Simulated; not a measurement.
## Geometry relaxation of Zr$_{4}$NO$_{8}$ (part 1 of 4)

- system: Zr$_{4}$NO$_{8}$ (slab, 26 atoms in the cell)
- method: DFT PBE+D3(BJ), scalar-relativistic, plane waves, PAW, no spin polarisation

The structure derives from an entry of the Crystallography Open Database. The input holds or restrains some coordinates. Forces given for the steps count only the free coordinates. It belongs to a series of runs on one base structure; here: 1 N2 a cell, flat, over a top O site. Figures and captions count atoms from 1; the log counts them from 0 in places.

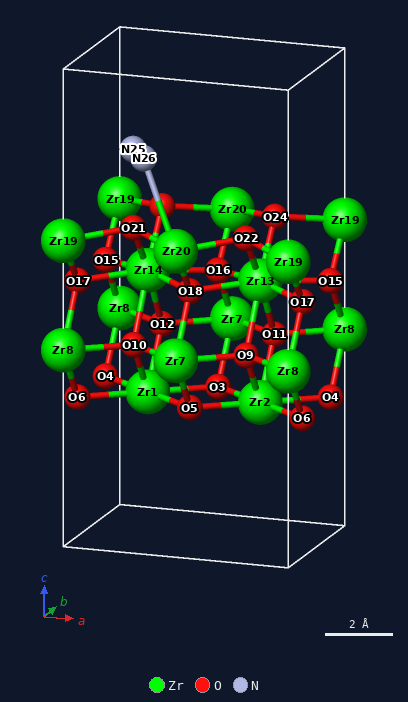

*The starting structure (ball-and-stick view of the cell of the calculation, with the vacuum cut short, seen slightly off an axis; atoms are numbered from 1 in the order of the input). An atom can appear more than once, as a periodic image.*

Input
```yaml
crystal:
  lattice:
    - [7.194902516, 0.0, 0.0]
    - [0.0, 5.087564359, 0.0]
    - [0.0, 0.0, 23.396176887]
  atoms:
    - { symbol: Zr, position: [0.25, 0.5, 0.3419362077] }
    - { symbol: Zr, position: [0.75, 0.5, 0.3419362077] }
    - { symbol: O, position: [0.5, 0.75, 0.3419362077] }
    - { symbol: O, position: [0.0, 0.75, 0.3419362077] }
    - { symbol: O, position: [0.5, 0.25, 0.3419362077] }
    - { symbol: O, position: [0.0, 0.25, 0.3419362077] }
    - { symbol: Zr, position: [0.5, 0.0, 0.4188173853] }
    - { symbol: Zr, position: [0.0, 0.0, 0.4188173853] }
    - { symbol: O, position: [0.75, 0.25, 0.4188173853] }
    - { symbol: O, position: [0.25, 0.25, 0.4188173853] }
    - { symbol: O, position: [0.75, 0.75, 0.4188173853] }
    - { symbol: O, position: [0.25, 0.75, 0.4188173853] }
    - { symbol: Zr, position: [0.75, 0.5, 0.5045776644] }
    - { symbol: Zr, position: [0.25, 0.5, 0.5045776644] }
    - { symbol: O, position: [0.0, 0.7480414758, 0.4975077574] }
    - { symbol: O, position: [0.5, 0.7480414758, 0.4975077574] }
    - { symbol: O, position: [0.0, 0.2519585242, 0.4975077574] }
    - { symbol: O, position: [0.5, 0.2519585242, 0.4975077574] }
    - { symbol: Zr, position: [0.0, 0.0, 0.5650661059] }
    - { symbol: Zr, position: [0.5, 0.0, 0.5650661059] }
    - { symbol: O, position: [0.25, 0.2413336479, 0.5757495228] }
    - { symbol: O, position: [0.75, 0.2413336479, 0.5757495228] }
    - { symbol: O, position: [0.25, 0.7586663521, 0.5757495228] }
    - { symbol: O, position: [0.75, 0.7586663521, 0.5757495228] }
    - { symbol: "N", position: [0.25, 0.2413336479, 0.6808949067] }
    - { symbol: "N", position: [0.3401673436, 0.0667312621, 0.6808949067] }
basis:
  ecutwfc: 420
kpoints:
  mp_grid: { grid: [2, 3, 1] }
hamiltonian:
  xc: pbe
  dispersion: d3bj
scf:
  occupations: { method: gaussian, width: 0.05 }
output:
  forces: true
  eigenvalues: true
  write_density: true
  write_potential: true
  elf: true
  volumetric_format: npy
relax:
  adjacent_minimum: "off"
  f_tol: 0.04
  max_steps: 100
  constraints: [{ sites: [0, 1, 2, 3, 4, 5, 6, 7, 8, 9, 10, 11] }]
efield:
  axis: 3
  dipole_correction: true
  ramp_width: 0.04
```

Hardware: 4 threads of AMD EPYC (Zen 5), 32 GiB of memory available, shared host.

Launch command:
```bash
dft run input.yaml --threads 4 --pin off --max-ram 10240MiB --backend cpu --events-out ev --progress --plain --runs-dir out
```

Log
```
Engine: dft, x86_64-unknown-linux-gnu
Pseudopotentials: kind: paw
Pseudopotential: Zr, paw, valence charge 12, recommended cutoff 420 eV (normal), Zr.paw
Pseudopotential: O, paw, valence charge 6, recommended cutoff 420 eV (normal), O.paw
Pseudopotential: N, paw, valence charge 5, recommended cutoff 420 eV (normal), N.paw
Functional definition: PBE
  parameter kappa = 0.804
  parameter beta = 0.06672455060314922
  exchange = pbe_x(kappa = kappa, mu = beta*pi^2/3)
  correlation = pbe_c(beta = beta)
Crystal: 26 atoms, lattice volume = 856.406 Å³
Basis set: ecut = 420 eV, 16679 PW (Γ), exchange–correlation on 100×72×320 points (8 copies of the dense FFT grid, shifted against one another)
Bands: 127, of which v1, the nominal top of the filled ones, is band 101 counted from 1 (100 counted from 0)
Symmetry: 1 space group operations
Space group: P1 (ITA 1), of the structure as read, at distance tolerance 9.5e-5 Å
k-points: 4 of 6 (time reversal used)
Non-local potential: Zr, projectors of the file, l = 0: 3, l = 1: 2, l = 2: 2, l = 3: 2
Non-local potential: O, projectors of the file, l = 0: 2, l = 1: 2, l = 2: 1
Non-local potential: N, projectors of the file, l = 0: 2, l = 1: 2, l = 2: 1
PAW form: soft (Blöchl's): semilocal exchange-correlation on the pseudo side does not see the compensation charge
PAW one-centre angular grid: Zr, 590 points (default); XC on 64 Gauss nodes
PAW one-centre angular grid: O, 110 points (default); XC on 64 Gauss nodes
PAW one-centre angular grid: N, 110 points (default); XC on 64 Gauss nodes
Initial density: superposition of atomic densities (neutral atoms: chi_scale 0, normalization atom), corrected by the library's trained network
Initial wavefunctions: pseudopotential atomic-orbital guess
Functional: x = pbe(κ = 0.804, μ = 0.2195149727645171), c = pbe(β = 0.06672455060314922)
SCF iter   1: F=—  HF=-43355.820460 eV  |F-HF|=—  |Δ(HF+E_count)|=         —  Δρ=4.59e-3  dr2=3.02e-1  ethr=1.77e-3  p=-0.364 e·Å  D=-7.68e-2 V/Å  ΔV_dip=1.80 eV  dr2_dipole=6.45e-2  V_vac-E_F(+/−)=4.40/2.60 eV  ⟨swp⟩=7.5  Hψ=2413  notcnv=0  defer=2
efield: sawtooth ramp at fractional position 0.9914 (placed from the atoms, in the widest stretch of the axis that holds none; the zero of the levels goes with the place), width 0.0400; the density the first Hamiltonian is built on has a dipole p = -0.364 e·Å; the dipole correction subtracts the counter field D = -7.68e-2 V/Å, which shifts the + side's vacuum level by +1.80 eV against the − side's; the planar-averaged density in the ramp window peaks in size at 2.0e-5 e/Å³
preconditioner: auto → Resta (q_TF=auto, 2.145 Å⁻¹)  ε∞=3.0  [insulator: Δε(μ)=1.876 eV  Ē_g=10.466 eV  σ=0.050 eV  W_gap=1.00  n_scr=136 (ndim 8)  ℏωp=14.9 eV  f_vac=0.609  D(μ)=0.00/eV (n_scr^D=0)  ε∞_Penn≈3.0  vacuum switching on, ρ_ref=7.9e-3 e/Å³]
SCF iter   2: F=—  HF=-43355.747452 eV  |F-HF|=—  |Δ(HF+E_count)|=   7.30e-2  Δρ=2.84e-3  dr2=6.60e-2  ethr=1.49e-4  p=-0.192 e·Å  D=-4.06e-2 V/Å  ΔV_dip=0.95 eV  dr2_dipole=2.24e-3  V_vac-E_F(+/−)=3.53/2.58 eV  ⟨swp⟩=2.0  Hψ=884  notcnv=0  defer=84
SCF iter   3: F=—  HF=-43355.737258 eV  |F-HF|=—  |Δ(HF+E_count)|=   1.02e-2  Δρ=1.37e-3  dr2=2.01e-2  ethr=3.27e-5  p=-0.149 e·Å  D=-3.15e-2 V/Å  ΔV_dip=0.74 eV  dr2_dipole=8.30e-4  V_vac-E_F(+/−)=3.41/2.67 eV  ⟨swp⟩=2.8  Hψ=892  notcnv=0  defer=78
SCF iter   4: F=—  HF=-43355.732890 eV  |F-HF|=—  |Δ(HF+E_count)|=   4.37e-3  Δρ=5.55e-4  dr2=2.52e-3  ethr=9.93e-6  p=-0.111 e·Å  D=-2.34e-2 V/Å  ΔV_dip=0.55 eV  dr2_dipole=5.98e-5  V_vac-E_F(+/−)=3.28/2.73 eV  ⟨swp⟩=2.2  Hψ=723  notcnv=0  defer=78
SCF iter   5: F=—  HF=-43355.732778 eV  |F-HF|=—  |Δ(HF+E_count)|=   1.12e-4  Δρ=2.00e-4  dr2=3.09e-4  ethr=1.25e-6  p=-0.096 e·Å  D=-2.03e-2 V/Å  ΔV_dip=0.48 eV  dr2_dipole=9.76e-7  V_vac-E_F(+/−)=3.25/2.77 eV  ⟨swp⟩=2.2  Hψ=871  notcnv=0  defer=78
SCF iter   6: F=—  HF=-43355.732796 eV  |F-HF|=—  |Δ(HF+E_count)|=   1.79e-5  Δρ=1.05e-4  dr2=8.56e-5  ethr=1.53e-7  p=-0.095 e·Å  D=-2.01e-2 V/Å  ΔV_dip=0.47 eV  dr2_dipole=2.82e-7  V_vac-E_F(+/−)=3.25/2.78 eV  ⟨swp⟩=2.0  Hψ=706  notcnv=0  defer=78
SCF iter   7: F=-43355.732795 eV  HF=-43355.732792 eV  |F-HF|=2.32e-6  |Δ(HF+E_count)|=   4.10e-6  Δρ=3.02e-5  dr2=5.92e-6  ethr=1.98e-8  p=-0.096 e·Å  D=-2.02e-2 V/Å  ΔV_dip=0.47 eV  dr2_dipole=2.17e-7  V_vac-E_F(+/−)=3.25/2.77 eV  ⟨swp⟩=24.8  Hψ=5855  notcnv=0
SCF 1 converged in 7 iterations: F = -43355.732795 eV  dr2 = 5.92e-6
  greatest PAW one-centre occupation: 0.995 electrons in one spin orbital (limit 2), on the Zr atom at site 18 (counted from 0), in its partial waves of l = 0
relax step   1: F+E_penalty+E_count = -43355.73279459 eV  Δ(F+E_penalty+E_count) = +0.000e0 eV  max|allowed force component| = 7.970e-1 eV/Å  Δτ_max = 0.0000 Å  (7 SCF iters, dr2 threshold 4.00e-5 eV, accepted)
Initial density: handed on by an earlier stage of this run
Initial wavefunctions: those handed on with the density
iter 1 solved again at ethr=2.22e-4 eV; its pass at ethr=3.10e-3 eV (dr2=4.48e-1 eV) is discarded
SCF iter   1: F=—  HF=-43355.997510 eV  |F-HF|=—  |Δ(HF+E_count)|=         —  Δρ=1.17e-2  dr2=4.52e-1  ethr=2.22e-4  p=-0.096 e·Å  D=-2.02e-2 V/Å  ΔV_dip=0.47 eV  dr2_dipole=5.17e-6  V_vac-E_F(+/−)=3.28/2.81 eV  ⟨swp⟩=1.2  Hψ=1896  notcnv=0  defer=69
efield: sawtooth ramp at fractional position 0.9914 (handed on by an earlier solve), width 0.0400; the density the first Hamiltonian is built on has a dipole p = -0.096 e·Å; the dipole correction subtracts the counter field D = -2.02e-2 V/Å, which shifts the + side's vacuum level by +0.47 eV against the − side's; the planar-averaged density in the ramp window peaks in size at 3.2e-6 e/Å³
preconditioner: auto → Resta (q_TF=auto, 2.145 Å⁻¹)  ε∞=3.1  [insulator: Δε(μ)=1.510 eV  Ē_g=10.164 eV  σ=0.050 eV  W_gap=1.00  n_scr=136 (ndim 8)  ℏωp=14.8 eV  f_vac=0.608  D(μ)=0.00/eV (n_scr^D=0)  ε∞_Penn≈3.1  vacuum switching on, ρ_ref=7.5e-3 e/Å³]
SCF iter   2: F=—  HF=-43355.889565 eV  |F-HF|=—  |Δ(HF+E_count)|=   1.08e-1  Δρ=5.21e-3  dr2=6.83e-2  ethr=2.22e-4  p=-0.102 e·Å  D=-2.15e-2 V/Å  ΔV_dip=0.50 eV  dr2_dipole=3.89e-5  V_vac-E_F(+/−)=3.33/2.83 eV  ⟨swp⟩=3.0  Hψ=730  notcnv=0  defer=69
SCF iter   3: F=—  HF=-43355.882164 eV  |F-HF|=—  |Δ(HF+E_count)|=   7.40e-3  Δρ=1.27e-3  dr2=8.69e-3  ethr=3.38e-5  p=-0.086 e·Å  D=-1.81e-2 V/Å  ΔV_dip=0.42 eV  dr2_dipole=8.45e-5  V_vac-E_F(+/−)=3.28/2.86 eV  ⟨swp⟩=3.0  Hψ=718  notcnv=0  defer=69
SCF iter   4: F=—  HF=-43355.880620 eV  |F-HF|=—  |Δ(HF+E_count)|=   1.54e-3  Δρ=7.10e-4  dr2=3.90e-3  ethr=4.30e-6  p=-0.076 e·Å  D=-1.60e-2 V/Å  ΔV_dip=0.38 eV  dr2_dipole=8.26e-6  V_vac-E_F(+/−)=3.25/2.88 eV  ⟨swp⟩=2.5  Hψ=883  notcnv=0  defer=73
SCF iter   5: F=—  HF=-43355.880106 eV  |F-HF|=—  |Δ(HF+E_count)|=   5.14e-4  Δρ=2.76e-4  dr2=6.28e-4  ethr=1.93e-6  p=-0.074 e·Å  D=-1.57e-2 V/Å  ΔV_dip=0.37 eV  dr2_dipole=1.26e-6  V_vac-E_F(+/−)=3.25/2.88 eV  ⟨swp⟩=2.0  Hψ=519  notcnv=0  defer=73
SCF iter   6: F=—  HF=-43355.880024 eV  |F-HF|=—  |Δ(HF+E_count)|=   8.19e-5  Δρ=7.55e-5  dr2=4.84e-5  ethr=3.11e-7  p=-0.074 e·Å  D=-1.55e-2 V/Å  ΔV_dip=0.36 eV  dr2_dipole=2.79e-8  V_vac-E_F(+/−)=3.24/2.88 eV  ⟨swp⟩=2.0  Hψ=690  notcnv=0  defer=73
SCF iter   7: F=-43355.880023 eV  HF=-43355.880024 eV  |F-HF|=7.30e-7  |Δ(HF+E_count)|=   7.20e-7  Δρ=2.29e-5  dr2=4.25e-6  ethr=1.97e-8  p=-0.073 e·Å  D=-1.54e-2 V/Å  ΔV_dip=0.36 eV  dr2_dipole=2.39e-8  V_vac-E_F(+/−)=3.24/2.88 eV  ⟨swp⟩=22.2  Hψ=5459  notcnv=0
SCF 2 converged in 7 iterations: F = -43355.880023 eV  dr2 = 4.25e-6
  Residual-converged pass: ⟨swp⟩=1.0  Hψ=524  notcnv=0  max |occ|·‖R‖ = 7.0e-9 eV (tolerance 1.0e-8 eV)  dr2=4.25e-6  dr2_onsite=1.67e-7  max |Δocc| = 3.0e-95
relax step   2: F+E_penalty+E_count = -43355.88002296 eV  Δ(F+E_penalty+E_count) = -1.472e-1 eV  max|allowed force component| = 1.096e0 eV/Å  Δτ_max = 0.1933 Å  (7 SCF iters, dr2 threshold 3.97e-5 eV, accepted)
[... from here on the SCF iterations and repeated set-up lines of each step are left out, up to the last step ...]
SCF 3 converged in 6 iterations: F = -43355.926198 eV  dr2 = 2.45e-5
relax step   3: F+E_penalty+E_count = -43355.92619795 eV  Δ(F+E_penalty+E_count) = -4.617e-2 eV  max|allowed force component| = 5.111e-1 eV/Å  Δτ_max = 0.2000 Å  (6 SCF iters, dr2 threshold 7.51e-5 eV, accepted)
SCF 4 converged in 6 iterations: F = -43355.916134 eV  dr2 = 1.41e-5
relax step   4: F+E_penalty+E_count = -43355.91613383 eV  Δ(F+E_penalty+E_count) = +1.006e-2 eV  max|allowed force component| = 3.328e0 eV/Å  Δτ_max = 0.1950 Å  (6 SCF iters, dr2 threshold 5.68e-5 eV, rejected (line search))
SCF 5 converged in 8 iterations: F = -43355.963682 eV  dr2 = 3.40e-8
relax step   5: F+E_penalty+E_count = -43355.96368194 eV  Δ(F+E_penalty+E_count) = -3.748e-2 eV  max|allowed force component| = 1.146e0 eV/Å  Δτ_max = 0.0950 Å  (8 SCF iters, accepted)
SCF 6 converged in 5 iterations: F = -43355.990470 eV  dr2 = 1.01e-5
relax step   6: F+E_penalty+E_count = -43355.99046960 eV  Δ(F+E_penalty+E_count) = -2.679e-2 eV  max|allowed force component| = 1.046e0 eV/Å  Δτ_max = 0.0964 Å  (5 SCF iters, dr2 threshold 1.00e-4 eV, accepted)
SCF 7 converged in 6 iterations: F = -43356.026657 eV  dr2 = 9.86e-6
relax step   7: F+E_penalty+E_count = -43356.02665652 eV  Δ(F+E_penalty+E_count) = -3.619e-2 eV  max|allowed force component| = 7.805e-1 eV/Å  Δτ_max = 0.1500 Å  (6 SCF iters, dr2 threshold 1.00e-4 eV, accepted)
SCF 8 converged in 5 iterations: F = -43356.034928 eV  dr2 = 3.66e-6
relax step   8: F+E_penalty+E_count = -43356.03492777 eV  Δ(F+E_penalty+E_count) = -8.271e-3 eV  max|allowed force component| = 7.883e-1 eV/Å  Δτ_max = 0.0508 Å  (5 SCF iters, dr2 threshold 1.00e-4 eV, accepted)
SCF 9 converged in 6 iterations: F = -43356.043213 eV  dr2 = 2.41e-5
relax step   9: F+E_penalty+E_count = -43356.04321275 eV  Δ(F+E_penalty+E_count) = -8.285e-3 eV  max|allowed force component| = 2.061e0 eV/Å  Δτ_max = 0.1928 Å  (6 SCF iters, dr2 threshold 1.00e-4 eV, accepted)
SCF 10 converged in 5 iterations: F = -43356.102789 eV  dr2 = 4.37e-5
relax step  10: F+E_penalty+E_count = -43356.10278913 eV  Δ(F+E_penalty+E_count) = -5.958e-2 eV  max|allowed force component| = 7.450e-1 eV/Å  Δτ_max = 0.2000 Å  (5 SCF iters, dr2 threshold 1.00e-4 eV, accepted)
SCF 11 converged in 5 iterations: F = -43356.131914 eV  dr2 = 3.26e-5
relax step  11: F+E_penalty+E_count = -43356.13191430 eV  Δ(F+E_penalty+E_count) = -2.913e-2 eV  max|allowed force component| = 3.694e-1 eV/Å  Δτ_max = 0.2000 Å  (5 SCF iters, dr2 threshold 7.25e-5 eV, accepted)
SCF 12 converged in 5 iterations: F = -43356.138594 eV  dr2 = 3.36e-6
relax step  12: F+E_penalty+E_count = -43356.13859367 eV  Δ(F+E_penalty+E_count) = -6.679e-3 eV  max|allowed force component| = 2.490e-1 eV/Å  Δτ_max = 0.0432 Å  (5 SCF iters, dr2 threshold 1.78e-5 eV, accepted)
SCF 13 converged in 7 iterations: F = -43356.154407 eV  dr2 = 1.73e-6
relax step  13: F+E_penalty+E_count = -43356.15440657 eV  Δ(F+E_penalty+E_count) = -1.581e-2 eV  max|allowed force component| = 9.960e-1 eV/Å  Δτ_max = 0.1903 Å  (7 SCF iters, dr2 threshold 1.52e-5 eV, accepted)
SCF 14 converged in 6 iterations: F = -43356.171689 eV  dr2 = 2.65e-5
relax step  14: F+E_penalty+E_count = -43356.17168881 eV  Δ(F+E_penalty+E_count) = -1.728e-2 eV  max|allowed force component| = 2.877e-1 eV/Å  Δτ_max = 0.2000 Å  (6 SCF iters, dr2 threshold 1.00e-4 eV, accepted)
SCF 15 converged in 7 iterations: F = -43356.181015 eV  dr2 = 2.81e-7
relax step  15: F+E_penalty+E_count = -43356.18101514 eV  Δ(F+E_penalty+E_count) = -9.326e-3 eV  max|allowed force component| = 4.376e-2 eV/Å  Δτ_max = 0.2000 Å  (7 SCF iters, dr2 threshold 6.90e-6 eV, accepted)
SCF 16 converged in 9 iterations: F = -43356.177254 eV  dr2 = 5.45e-8
relax step  16: F+E_penalty+E_count = -43356.17725426 eV  Δ(F+E_penalty+E_count) = +3.761e-3 eV  max|allowed force component| = 3.387e-1 eV/Å  Δτ_max = 0.2000 Å  (9 SCF iters, rejected (line search))
SCF 17 converged in 9 iterations: F = -43356.183985 eV  dr2 = 8.59e-9
relax step  17: F+E_penalty+E_count = -43356.18398546 eV  Δ(F+E_penalty+E_count) = -2.970e-3 eV  max|allowed force component| = 4.535e-2 eV/Å  Δτ_max = 0.1000 Å  (9 SCF iters, accepted)
SCF 18 converged in 8 iterations: F = -43356.185702 eV  dr2 = 8.03e-9
relax step  18: F+E_penalty+E_count = -43356.18570183 eV  Δ(F+E_penalty+E_count) = -1.716e-3 eV  max|allowed force component| = 2.323e-1 eV/Å  Δτ_max = 0.0965 Å  (8 SCF iters, accepted)
SCF 19 converged in 6 iterations: F = -43356.186060 eV  dr2 = 7.52e-6
relax step  19: F+E_penalty+E_count = -43356.18606006 eV  Δ(F+E_penalty+E_count) = -3.582e-4 eV  max|allowed force component| = 4.224e-1 eV/Å  Δτ_max = 0.1464 Å  (6 SCF iters, dr2 threshold 5.40e-5 eV, accepted)
SCF 20 converged in 6 iterations: F = -43356.187553 eV  dr2 = 2.35e-6
relax step  20: F+E_penalty+E_count = -43356.18755314 eV  Δ(F+E_penalty+E_count) = -1.493e-3 eV  max|allowed force component| = 5.033e-1 eV/Å  Δτ_max = 0.0920 Å  (6 SCF iters, dr2 threshold 1.00e-4 eV, accepted)
SCF 21 converged in 5 iterations: F = -43356.188998 eV  dr2 = 3.56e-6
relax step  21: F+E_penalty+E_count = -43356.18899781 eV  Δ(F+E_penalty+E_count) = -1.445e-3 eV  max|allowed force component| = 3.656e-2 eV/Å  Δτ_max = 0.0436 Å  (5 SCF iters, dr2 threshold 1.00e-4 eV, accepted)
SCF 22 converged in 4 iterations: F = -43356.189000 eV  dr2 = 4.17e-8
relax step  22: F+E_penalty+E_count = -43356.18899986 eV  Δ(F+E_penalty+E_count) = -2.050e-6 eV  max|allowed force component| = 3.569e-2 eV/Å  Δτ_max = 0.0000 Å  (4 SCF iters, accepted)
SCF 23 converged in 7 iterations: F = -43356.189221 eV  dr2 = 5.99e-8
relax step  23: F+E_penalty+E_count = -43356.18922080 eV  Δ(F+E_penalty+E_count) = -2.209e-4 eV  max|allowed force component| = 2.126e-2 eV/Å  Δτ_max = 0.0404 Å  (7 SCF iters, accepted)
SCF 24 converged in 8 iterations: F = -43356.189067 eV  dr2 = 3.80e-8
relax step  24: F+E_penalty+E_count = -43356.18906748 eV  Δ(F+E_penalty+E_count) = +1.533e-4 eV  max|allowed force component| = 4.078e-1 eV/Å  Δτ_max = 0.1701 Å  (8 SCF iters, rejected (line search))
SCF 25 converged in 8 iterations: F = -43356.189506 eV  dr2 = 9.38e-9
relax step  25: F+E_penalty+E_count = -43356.18950645 eV  Δ(F+E_penalty+E_count) = -2.857e-4 eV  max|allowed force component| = 1.031e-1 eV/Å  Δτ_max = 0.0830 Å  (8 SCF iters, accepted)
SCF 26 converged in 5 iterations: F = -43356.189632 eV  dr2 = 2.85e-6
relax step  26: F+E_penalty+E_count = -43356.18963201 eV  Δ(F+E_penalty+E_count) = -1.256e-4 eV  max|allowed force component| = 1.888e-1 eV/Å  Δτ_max = 0.0808 Å  (5 SCF iters, dr2 threshold 3.77e-6 eV, accepted)
SCF 27 converged in 5 iterations: F = -43356.189836 eV  dr2 = 5.48e-7
relax step  27: F+E_penalty+E_count = -43356.18983554 eV  Δ(F+E_penalty+E_count) = -2.035e-4 eV  max|allowed force component| = 1.136e-1 eV/Å  Δτ_max = 0.0342 Å  (5 SCF iters, dr2 threshold 3.56e-5 eV, accepted)
SCF 28 converged in 6 iterations: F = -43356.190083 eV  dr2 = 1.97e-6
relax step  28: F+E_penalty+E_count = -43356.19008284 eV  Δ(F+E_penalty+E_count) = -2.473e-4 eV  max|allowed force component| = 4.257e-2 eV/Å  Δτ_max = 0.0913 Å  (6 SCF iters, dr2 threshold 4.67e-6 eV, accepted)
SCF 29 converged in 10 iterations: F = -43356.189123 eV  dr2 = 8.64e-10
relax step  29: F+E_penalty+E_count = -43356.18912302 eV  Δ(F+E_penalty+E_count) = +9.598e-4 eV  max|allowed force component| = 5.708e-1 eV/Å  Δτ_max = 0.1976 Å  (10 SCF iters, rejected (line search))
SCF 30 converged in 8 iterations: F = -43356.190304 eV  dr2 = 1.10e-8
relax step  30: F+E_penalty+E_count = -43356.19030409 eV  Δ(F+E_penalty+E_count) = -2.212e-4 eV  max|allowed force component| = 1.035e-1 eV/Å  Δτ_max = 0.0974 Å  (8 SCF iters, accepted)
SCF 31 converged in 7 iterations: F = -43356.190336 eV  dr2 = 3.43e-8
relax step  31: F+E_penalty+E_count = -43356.19033579 eV  Δ(F+E_penalty+E_count) = -3.170e-5 eV  max|allowed force component| = 1.207e-1 eV/Å  Δτ_max = 0.0376 Å  (7 SCF iters, accepted)
SCF 32 converged in 3 iterations: F = -43356.190408 eV  dr2 = 2.17e-6
relax step  32: F+E_penalty+E_count = -43356.19040837 eV  Δ(F+E_penalty+E_count) = -7.258e-5 eV  max|allowed force component| = 7.260e-2 eV/Å  Δτ_max = 0.0017 Å  (3 SCF iters, dr2 threshold 1.46e-5 eV, accepted)
SCF 33 converged in 5 iterations: F = -43356.190469 eV  dr2 = 6.17e-7
relax step  33: F+E_penalty+E_count = -43356.19046868 eV  Δ(F+E_penalty+E_count) = -6.031e-5 eV  max|allowed force component| = 3.667e-2 eV/Å  Δτ_max = 0.0254 Å  (5 SCF iters, dr2 threshold 1.91e-6 eV, accepted)
iter 1 solved again at ethr=3.20e-10 eV; its pass at ethr=3.10e-3 eV (dr2=6.47e-7 eV) is discarded
SCF iter   1: F=—  HF=-43356.191112 eV  |F-HF|=—  |Δ(HF+E_count)|=         —  Δρ=9.25e-6  dr2=6.50e-7  ethr=3.20e-10  p=-0.003 e·Å  D=-7.27e-4 V/Å  ΔV_dip=0.02 eV  dr2_dipole=2.12e-8  V_vac-E_F(+/−)=3.13/3.11 eV  ⟨swp⟩=2.0  Hψ=1221  notcnv=0
efield: sawtooth ramp at fractional position 0.9914 (handed on by an earlier solve), width 0.0400; the density the first Hamiltonian is built on has a dipole p = -0.003 e·Å; the dipole correction subtracts the counter field D = -7.27e-4 V/Å, which shifts the + side's vacuum level by +0.02 eV against the − side's; the planar-averaged density in the ramp window peaks in size at 2.6e-6 e/Å³
preconditioner: auto → Resta (q_TF=auto, 2.145 Å⁻¹)  ε∞=3.1  [insulator: Δε(μ)=0.911 eV  Ē_g=10.152 eV  σ=0.050 eV  W_gap=1.00  n_scr=136 (ndim 8)  ℏωp=14.8 eV  f_vac=0.607  D(μ)=0.00/eV (n_scr^D=0)  ε∞_Penn≈3.1  vacuum switching on, ρ_ref=7.5e-3 e/Å³]
SCF iter   2: F=—  HF=-43356.190469 eV  |F-HF|=—  |Δ(HF+E_count)|=   6.43e-4  Δρ=5.92e-6  dr2=2.76e-7  ethr=3.20e-10  p=-0.004 e·Å  D=-7.51e-4 V/Å  ΔV_dip=0.02 eV  dr2_dipole=4.82e-9  V_vac-E_F(+/−)=3.13/3.11 eV  ⟨swp⟩=3.0  Hψ=845  notcnv=0
SCF iter   3: F=-43356.190469 eV  HF=-43356.190469 eV  |F-HF|=1.44e-8  |Δ(HF+E_count)|=   3.62e-8  Δρ=2.16e-6  dr2=2.49e-8  ethr=4.95e-11  p=-0.004 e·Å  D=-7.42e-4 V/Å  ΔV_dip=0.02 eV  dr2_dipole=3.35e-10  V_vac-E_F(+/−)=3.13/3.11 eV  ⟨swp⟩=9.2  Hψ=3398  notcnv=0
SCF 34 converged in 3 iterations: F = -43356.190469 eV  dr2 = 2.49e-8
relax step  34: F+E_penalty+E_count = -43356.19046908 eV  Δ(F+E_penalty+E_count) = -4.047e-7 eV  max|allowed force component| = 3.674e-2 eV/Å  Δτ_max = 0.0000 Å  (3 SCF iters, accepted)
```

Run time: the PBE+D3(BJ) relaxation behind this (26 atoms in its input) needed 4.6 min on 4 threads of AMD EPYC 9R45 (Zen 5). The machine was shared, and the program was a development build.
